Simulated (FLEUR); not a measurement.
System: WS$_{2}$, space group R3m, 3 atoms in the primitive cell.

```cif
data_structure
_symmetry_space_group_name_H-M 'R3m:H'
_symmetry_Int_Tables_number 160
_cell_length_a 3.1580
_cell_length_b 3.1580
_cell_length_c 18.4900
_cell_angle_alpha 90.000
_cell_angle_beta 90.000
_cell_angle_gamma 120.000
_cell_volume 159.70
loop_
_atom_site_label
_atom_site_type_symbol
_atom_site_symmetry_multiplicity
_atom_site_Wyckoff_symbol
_atom_site_fract_x
_atom_site_fract_y
_atom_site_fract_z
_atom_site_occupancy
W1 W 3 a 0.00000 0.00000 0.00000 1
S1 S 3 a 0.33333 0.66667 0.08567 1
S2 S 3 a 0.00000 0.00000 0.24970 1
```

Computed with FLEUR: r2SCAN, all-electron, no spin polarisation, no spin-orbit coupling, 10×10×10 k mesh, Fermi-Dirac smearing of 0.05 eV.

What will the band structure and density of states look like? The path is Γ–L–B1|B–Z–Γ–X|Q–F|P1–Z|L–P.

The material is gapped. The gap along this path is 1.12 eV and indirect, from the valence-band top at Z to the conduction-band bottom between Γ and X; the smallest direct gap is 2.03 eV, at X. The top valence level at Z is a single band, not degenerate (spin aside). The top valence band spans 2.0 eV and the lowest conduction band 1.3 eV. The direct gaps are 4.03 eV at P, 3.58 eV at Γ and 2.43 eV at Z.

The meta-GGA is that of a development version, with a GGA for the radial functions and cores and without core tails. Spin-orbit coupling is left out, which matters for W. LDA, GGA and most meta-GGA functionals understate gaps. In reduced coordinates of the cell that was run, L is (0.5, 0, 0), B1 is (0.5, 0.181, −0.181), B is (0.819, 0.5, 0.181), Z is (0.5, 0.5, 0.5), X is (0.341, 0, −0.341), Q is (0.659, 0.341, 0), F is (0.5, 0.5, 0), P1 is (0.659, 0.659, 0.181) and P is (0.819, 0.341, 0.341).

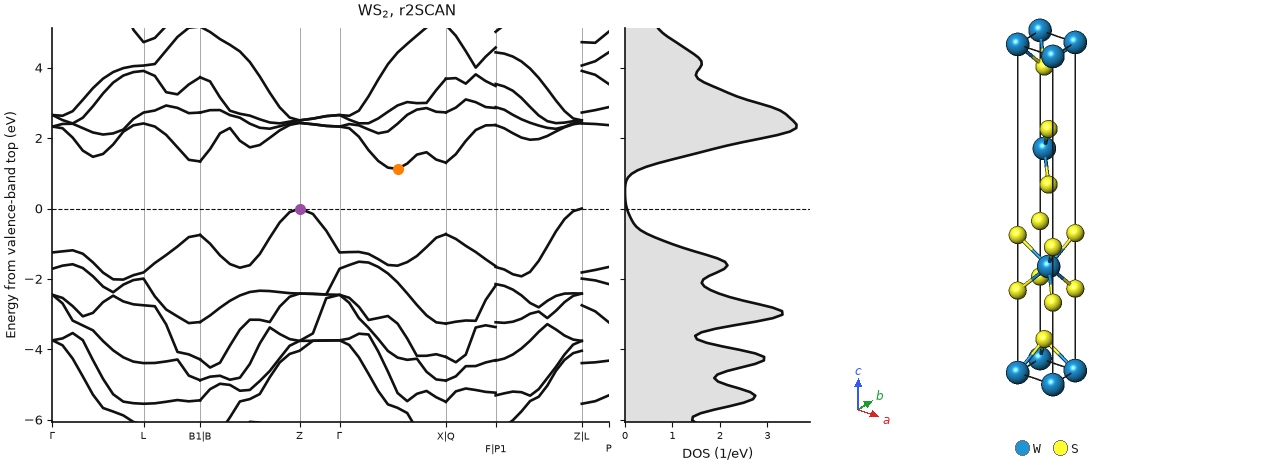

Band structure and density of states, beside the structure. Energies are counted from the top of the valence band. The DOS curve is built from the levels of the k mesh with Gaussians 0.55 eV wide, which also blur the band edges; ripples of that width can come from the mesh.
